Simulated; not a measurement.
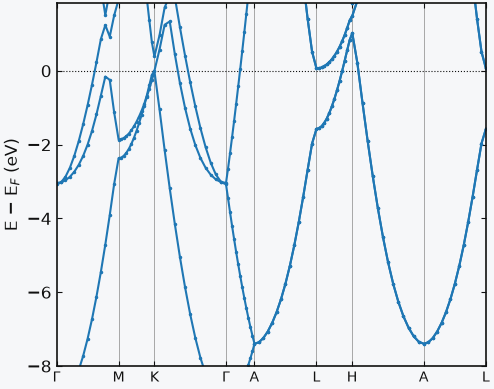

Band structure. Energies are counted from the Fermi level. The path runs straight from each named point to the next.

Which of these calculations gave it?
A. Cd, space group P6_3/mmc (No. 194), 2 atoms in the cell; PBEsol
B. Ni, space group Fm-3m (No. 225), 1 atom in the cell; LDA
C. TaN, space group P-62m, 6 atoms in the cell, equal xx and yy strain of +3 %; PBEsol

A. A metal: 3 bands cross the Fermi level along this path. A hexagonal (primitive) lattice: the path Γ–M–K–Γ–A–L–H–A–L runs through the special points of its Brillouin zone.

Method: DFT, PBEsol, PAW with the program's default frozen-core files, scalar-relativistic, no spin polarisation, 16×16×7 k mesh, 420 eV cutoff.

Time and hardware: 3 timed runs behind this took 14 s to 1.9 min of wall time each, on 1 to 2 threads of various Arm Neoverse and Intel Xeon processors. The hosts were shared, so the times are rough. The program was a development build.
